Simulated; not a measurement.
Run report: CaF₃, single-point calculation

CaF₃ (I4/mmm, 4 atoms in the cell), computed with DFT r2SCAN, scalar-relativistic, plane waves, PAW, spin-polarised.

The structure derives from a Materials Project entry. Figures and captions count atoms from 1; the log counts them from 0 in places.

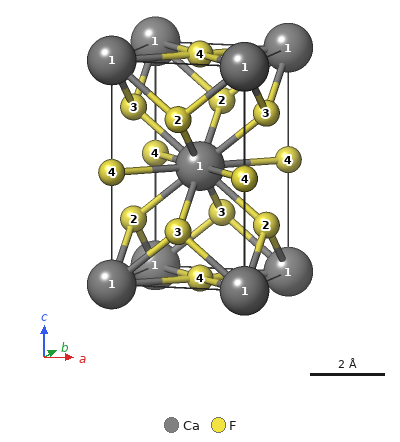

**Figure 1.** The input geometry (ball-and-stick view of the cell 2 times as large as that of the calculation, set on its symmetry axes, seen slightly off an axis; atoms are numbered from 1 in the order of the input).

**Results in brief**

| quantity | value |
| --- | --- |
| outcome | converged |
| space group (tolerance 0.01 Å) | I4/mmm (139) |
| electrons treated | 31 |
| free energy | −4254.0755 eV |
| Fermi energy | 3.902 eV |
| gap on the k-point mesh | none (metallic) |
| net moment of the cell | 1.00 μB |
| integrated absolute moment | 1.08 μB |
| pressure | 0.00 GPa |
| largest force (length of the vector) | under 0.001 eV/Å |
| hardware | 1 thread of Intel Xeon (Sapphire Rapids), 64 GiB of memory available, shared host |
| wall time | 2.3 min |
| peak memory | 1.6 GiB |

The electronic state found may not be the lowest one. Warnings of the run: no lower state was ruled out.

**Input**
```yaml
crystal:
  lattice:
    - [-1.9077757082, 1.9077757082, 3.0889689773]
    - [1.9077757082, -1.9077757082, 3.0889689773]
    - [1.9077757082, 1.9077757082, -3.0889689773]
  atoms:
    - { symbol: Ca, position: [0.0, 0.0, 0.0] }
    - { symbol: F, position: [0.75, 0.25, 0.5], spin: 0.2 }
    - { symbol: F, position: [0.25, 0.75, 0.5], spin: 0.2 }
    - { symbol: F, position: [0.5, 0.5, 0.0], spin: 0.71 }
basis:
  ecutwfc: 500
kpoints:
  mp_grid: { grid: [16, 16, 16] }
  band_path:
    path:
      - [[0.0, 0.0, 0.0], [0.0, 0.0, 0.5], [0.25, 0.25, 0.25], [0.0, 0.5, 0.0], [0.0, 0.0, 0.0], [0.5, 0.5, -0.5], [0.34536029, 0.65463971, -0.34536029]]
      - [[-0.34536029, 0.34536029, 0.34536029], [0.0, 0.0, 0.0]]
      - [[0.0, 0.0, 0.5], [-0.19072057, 0.19072057, 0.5]]
      - [[0.5, 0.5, -0.19072057], [0.5, 0.5, -0.5]]
    npoints: 14
hamiltonian:
  xc: r2scan
scf:
  occupations: { method: gaussian, width: 0.1 }
  n_extra_bands: 10
output:
  forces: true
  stress: true
  eigenvalues: true
  populations: true
  dos: { projected: true, de: 0.02, nscf_kmesh: { grid: [24, 24, 24] } }
  bader: true
  write_density: true
  write_potential: true
  elf: true
  volumetric_format: npy
magnetization:
  spin_polarized: true
checkpoint:
  read: start.run
  write: ck
  compress: false
  write_wavefunctions: false
  write_every: 100000
```

Launch command:
```bash
dft run input.yaml --threads 1 --pin off --max-ram 2560MiB --backend cpu --events-out ev --progress --plain --runs-dir out
```

**The program's output**
```
Warning: checkpoint.read: spin seed differs: saved a81660dc5331…, current 5e78f1f1098b…; the loaded state replaces the seed-built initial guess (but the starting_ns of a DFT+U solve that opens without the state's occupation matrices), so the run may converge into the producing seed's basin, or, where the symmetry group that follows from this deck's starting moments and starting_ns does not hold the saved magnetisation, lose that magnetisation at its first build. Where atoms have moved since the state was saved, this difference can also decide whether moments are moved with them. A self-consistent run of this deck without the state starts from its starting moments and, under a DFT+U term, its starting_ns
scf.n_extra_bands = 10 over 16 filled bands (N_el = 31.0): the run solves 26 bands
Engine: dft, x86_64-unknown-linux-gnu
Pseudopotentials: kind: paw
Pseudopotential: Ca, paw, valence charge 10, recommended cutoff 500 eV (meta_gga), Ca.paw
Pseudopotential: F, paw, valence charge 7, recommended cutoff 500 eV (meta_gga), F.paw
Functional definition: r2SCAN
  parameter k0 = 0.174
  parameter k1 = 0.065
  parameter a1 = 4.9479
  exchange = r2scan_x(k0 = k0, k1 = k1, a1 = a1)
  correlation = r2scan_c
Crystal: 4 atoms, lattice volume = 44.971 Å³
Basis set: ecut = 500 eV, 1159 PW (Γ), exchange–correlation on 120×120×120 points (64 copies of the dense FFT grid, shifted against one another)
Bands: 26, of which v1, the nominal top of the filled ones, is band 16 counted from 1 (15 counted from 0)
Symmetry: 16 space group operations
Space group: I4/mmm (ITA 139), of the structure as read, at distance tolerance 3.6e-5 Å
Magnetic group: BNS 139.531 (UNI 1191), of the structure as read, at distance tolerance 3.6e-5 Å
k-points: 349 of 4096
Non-local potential: Ca, projectors of the file, l = 0: 3, l = 1: 2, l = 2: 2
Non-local potential: F, projectors of the file, l = 0: 2, l = 1: 2, l = 2: 1
PAW form: soft (Blöchl's): semilocal exchange-correlation on the pseudo side does not see the compensation charge
PAW frozen core: Ca, regenerated for the run's functional (the file was generated under x = pbe(κ = 0.804, μ = 0.2195149727645171), c = pbe(β = 0.06672455060314922))
PAW frozen core: F, regenerated for the run's functional (the file was generated under x = pbe(κ = 0.804, μ = 0.2195149727645171), c = pbe(β = 0.06672455060314922))
PAW one-centre angular grid: Ca, 302 points (default); XC on 160 Gauss nodes
PAW one-centre angular grid: F, 302 points (default); XC on 160 Gauss nodes
Initial density: read from a saved state, or passed on in memory by an earlier SCF of this step, an earlier step, the calling program or the single point that the run made first
Stability of the state it starts from, as read at its close in the collinear treatment: not read, because the mixer in use, unlike msr1, does not test its closes by its own steps (another_mixer); its run was given moments
Starting moments: Σ|m| = 1.11 μB on 3 of 4 sites; this step starts from the density that it was given
Initial wavefunctions: pseudopotential atomic-orbital guess
Functional: x = r2scan, c = r2scan; τ floored in thin density (d = 2e-4 eV/Å³)
iter 1 solved again at ethr=1.61e-6 eV; its pass at ethr=3.10e-3 eV (dr2=4.98e-4 eV) is discarded
SCF iter   1: F=—  HF=-4254.075467 eV  |F-HF|=—  |Δ(HF+E_count)|=         —  Δρ=5.09e-7 (↑5.09e-7 ↓2.26e-7)  dr2=1.01e-10  dr2_τ=1.41e-11  dr2_m=3.01e-11  M=1.000 μB ∫|m|=1.078 μB  β_m=1.20  ethr=1.61e-6  ⟨swp⟩=2.2  Hψ=146988  notcnv=0
eigensolver tolerance schedule: the retry pair's looser diagonalisation over-reported the residual by 4940906.21 of it (diagonalisation noise at an unbounded share of the residual, at the tolerance the schedule requests for it); recorded, not acted on — ethr = c·dr2/N_el stays at c = 1.0e-1
preconditioner: auto → Kerker (q_TF=auto, 2.564 Å⁻¹)  [metal: Δε(μ)=0.006 eV  Ē_g=22.688 eV  σ=0.100 eV  W_gap=0.04  n_scr=14 (ndim 8)  ℏωp=29.8 eV  f_vac=0.000  D(μ)=0.66/eV (n_scr^D=0)]
spin=Collinear: Kerker preconditioning applied to the charge; magnetization (m = ρ↑ − ρ↓) channel mixes plain (no charge-response kernel on spin).
SCF iter   2: F=—  HF=-4254.075468 eV  |F-HF|=—  |Δ(HF+E_count)|=   6.03e-7  Δρ=3.51e-7 (↑2.82e-7 ↓3.51e-7)  dr2=8.07e-11  dr2_τ=1.32e-11  dr2_m=1.73e-11  M=1.000 μB ∫|m|=1.078 μB  β_m=1.20  ethr=1.00e-12  ⟨swp⟩=9.9  Hψ=114735  notcnv=0  κ⁻¹=1.0e0(r=1)
SCF iter   3: F=-4254.075468 eV  HF=-4254.075468 eV  |F-HF|=8.19e-12  |Δ(HF+E_count)|=  2.00e-11  Δρ=2.02e-7 (↑2.02e-7 ↓1.34e-7)  dr2=2.77e-11  dr2_τ=3.02e-12  dr2_m=3.80e-12  M=1.000 μB ∫|m|=1.078 μB  ethr=1.00e-12  ⟨swp⟩=3.0  Hψ=60249  notcnv=0
SCF 1 converged in 3 iterations: F = -4254.075468 eV  dr2 = 2.77e-11
  greatest PAW one-centre occupation: 0.995 electrons in one spin orbital (limit 2), on the Ca atom at site 0 (counted from 0), in its partial waves of l = 0
this state was not tested for a lower state beside it, because the mixer in use, unlike msr1, does not test its closes by its own steps (another_mixer; see scf.mixing.algorithm and scf.lower_state_search)
NSCF: frozen V_eff on 130 k-points
NSCF: frozen V_eff on 1063 k-points
SCF converged after 3 iterations
Magnetization: 1.0000 μB (16.0000 up, 15.0000 down)
Absolute magnetization: 1.0798 μB (∫|ρ↑−ρ↓|, with the PAW one-centre terms)
Spin contamination: 0.0036 ħ² per cell (⟨S²⟩ above its minimum at these occupations)
Per-site moments (μB) at R_I (Å): [(-0.0035060240458861924, 1.0125207630550912), (0.18591220590316213, 1.0125207630550912), (0.18591220590316213, 1.0125207630550912), (0.6478684132484414, 1.0125207630550912)]
Free energy (F): -4254.075468 eV
Harris-Foulkes:  -4254.075468 eV  (|F-HF|=8.19e-12)
Internal energy: -4254.072182 eV  (E = F + TS)
E sigma→0 (E₀):  -4254.073825 eV
Entropy (-TS):   -0.003286 eV (-0.821 meV/atom)
Fermi energy:    3.901648 eV
--- Per-component energies (eV) ---
  E_band       = -225.376510
  E_kinetic    = 897.973497
  E_local      = -2019.856884  (includes V_loc(G=0)·N_el)
  E_nonlocal   = 282.345161
  E_hartree    = 693.178662
  E_xc         = -374.170761
  E_vxc        = -541.640303  (∫ρ·V_xc dr)
  E_paw        = -1471.523163  (= ΣΔE_a)
  E_vpaw       = -267.577567  (= ΣTr[D̂ρ^β])
  E_aug_tail   = 0.003214  (compensation charges beyond the density's cutoff)
  E_vtau       = 37.019086  (kinetic-family band-sum trace: ∫τ·v_τ [+ j·A + Jᵃ·Aᵃ] dr)
  E_ewald      = -2261.707068
  E_core_change = -0.314840  (= ΣΔE_core)
  E_smearing   = -0.003286  (= −TS)
  E_closure    = 0.000000  (closes the sum)
  Σ components = -4254.075468   (vs F -4254.075468, Δ=0.00e0)
--- Forces (eV/Å), atoms counted from 1 ---
  atom   1  Ca     0.00000000     0.00000000    -0.00000000
  atom   2  F      0.00000000    -0.00000000     0.00000000
  atom   3  F      0.00000000    -0.00000000     0.00000000
  atom   4  F      0.00000000     0.00000000     0.00000000
  max |Σ_I F_I| component: 4.34e-18 eV/Å
--- Stress (GPa, compression-positive) ---
       -0.000166       0.000000       0.000000
        0.000000      -0.000166      -0.000000
        0.000000       0.000000      -0.000523
  P = ⅓ Tr σ = -0.0003 GPa (-0.003 kbar)
--- Band table (eV; the first three rows and the last of 698) ---
  k-point 0 ↑: bands = ["-34.1644", "-19.4480", "-17.3736", "-17.1042", "-14.2263", "-14.2244", "-14.2244", "-0.5540", "1.0197", "1.0197", "1.2497", "1.2497", "1.6216", "2.8996", "3.4022", "3.4022", "12.6454", "13.3418", "13.6434", "14.3677", "14.9225", "14.9225", "22.2498", "24.1998", "24.1998", "25.4736"]
  k-point 1 ↑: bands = ["-34.1632", "-19.4431", "-17.3822", "-17.1163", "-14.2287", "-14.2280", "-14.2103", "-0.5859", "0.9088", "0.9992", "1.3062", "1.3183", "1.7602", "2.8838", "3.3020", "3.3969", "12.7090", "13.3946", "13.7862", "14.3786", "14.8835", "14.9155", "22.2839", "23.9273", "24.1294", "25.4606"]
  k-point 2 ↑: bands = ["-34.1598", "-19.4272", "-17.4090", "-17.1505", "-14.2409", "-14.2329", "-14.1713", "-0.6643", "0.7136", "0.9507", "1.4550", "1.5170", "2.0341", "2.8374", "3.0263", "3.3811", "12.8701", "13.5307", "14.2041", "14.4104", "14.7677", "14.8965", "22.3756", "23.2671", "23.9290", "25.3997"]
  k-point 348 ↓: bands = ["-34.1475", "-17.6852", "-17.4268", "-16.7994", "-14.2769", "-14.2769", "-13.7412", "0.7126", "0.7126", "1.6749", "3.1702", "3.3503", "3.3503", "3.4321", "3.4506", "3.4506", "12.7477", "13.0420", "13.8198", "14.4293", "14.4293", "18.1972", "18.8025", "24.4596", "24.5826", "24.5826"]
--- Löwdin populations: 4 sites ---
  site symbol       q [e]    m [muB]
     0     Ca      8.2622    -0.0077
     1      F      7.6519     0.1854
     2      F      7.6519     0.1854
     3      F      7.2717     0.6514
  spilling = 0.005236 (of n_electrons = 31.000000)
--- Bader charges: 4 sites ---
  site symbol  charge [e]  shift [e]    m [muB]
     0     Ca      1.7279     0.0001    -0.0077
     1      F     -0.7035     0.0001     0.1805
     2      F     -0.7035     0.0001     0.1805
     3      F     -0.3208     0.0000     0.6466
  estimated error of the sums over rays = 1.1e-4 e
```

**File populations.tsv**
```
# site	symbol	l	j	q_up	q_dn
# orbitals = lowdin
# n_electrons = 31.000000
# spilling = 0.005236
0	Ca	0_3S	-	0.995685	0.995610
0	Ca	0_4S	-	0.134398	0.143056
0	Ca	1_3P	-	2.997162	2.996298
1	F	0_2S	-	0.973702	0.972868
1	F	1_2P	-	2.944949	2.760357
2	F	0_2S	-	0.973702	0.972868
2	F	1_2P	-	2.944949	2.760357
3	F	0_2S	-	0.983366	0.981190
3	F	1_2P	-	2.978210	2.328968
```

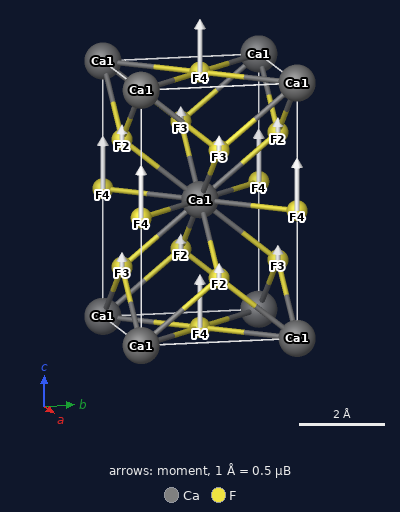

**Figure 2.** Magnetic moments of the sites as white arrows (ball-and-stick view of the cell 2 times as large as that of the calculation, set on its symmetry axes, seen slightly off an axis; atoms are numbered from 1 in the order of the input); small moments hardly show. The run is collinear, so the axis drawn is arbitrary. Site moments: F4 (0.65 μB); F2, F3 (0.19 μB). They are counted near the atoms and needn't add up to the moment of the cell.

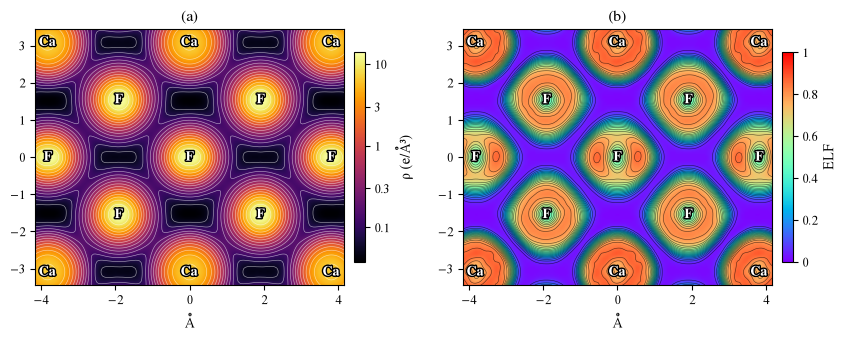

**Figure 3.** (a) valence pseudo-density; (b) ELF on the (010) plane of the conventional cell. The section cuts through Ca and F sites. Ca–F (2.45 Å): the density is about 0.17 e/Å³ at the midpoint; the ELF is about 0.05 at the midpoint (a polar contact without a shared pair, in a metal). Away from the nuclei the density in this plane falls to 0.04 e/Å³ at its lowest. The strong features right at Ca lie inside the PAW spheres (semicore, d or f shells) and say nothing about bonding. The plotted fields are those of the smooth pseudo-waves, so they aren't physical inside the PAW spheres.

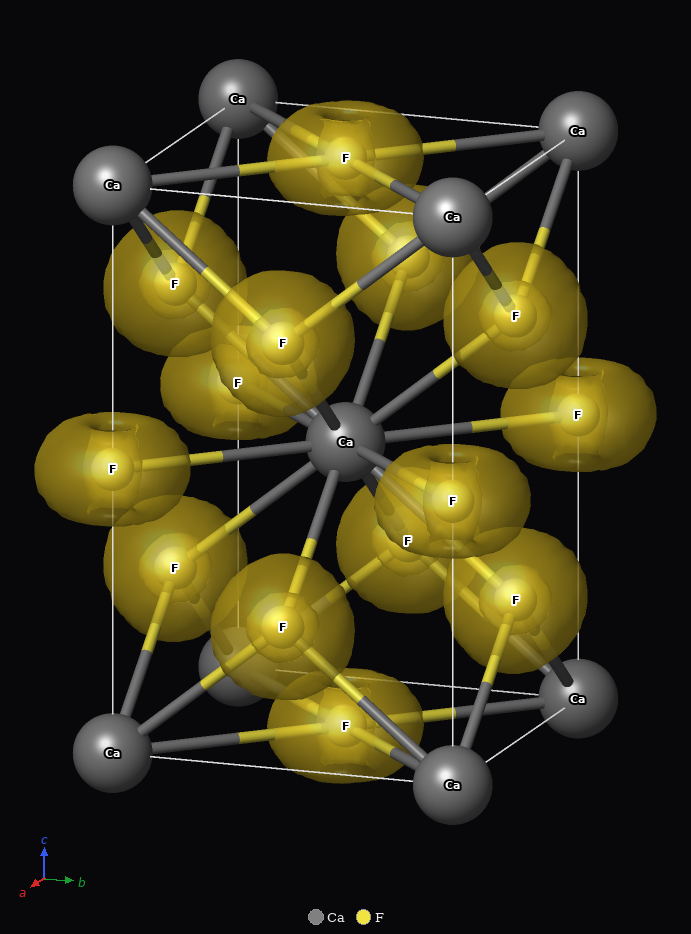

**Figure 4.** Isosurface of the ELF at 0.75 (yellow), seen slightly off an axis. Only the valence region is drawn (cores and ρ < 0.01 e/Å³ removed). Sticks mark near contacts. The outline is the cell set on symmetry axes. Along the contacts the grid gives the following. Ca–F (2.45 Å): the ELF is about 0.05 at the midpoint; a polar contact without a shared pair, in a metal. Ca–F (2.70 Å): the ELF is about 0 at the midpoint (no shared pair; the contact is polar).

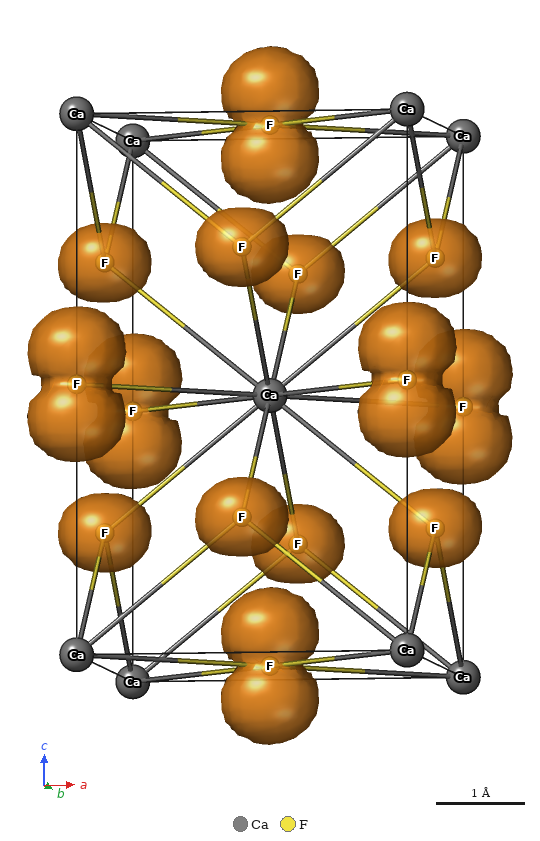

**Figure 5.** Isosurfaces of the magnetisation density (up minus down) at +0.1 (orange) and −0.1 e/Å³ (purple), seen at an oblique angle. Sticks mark near contacts. The outline is the cell set on symmetry axes. The cell of the calculation (4 atoms) carries 1.0 μB net. Only one sign reaches the isovalue.
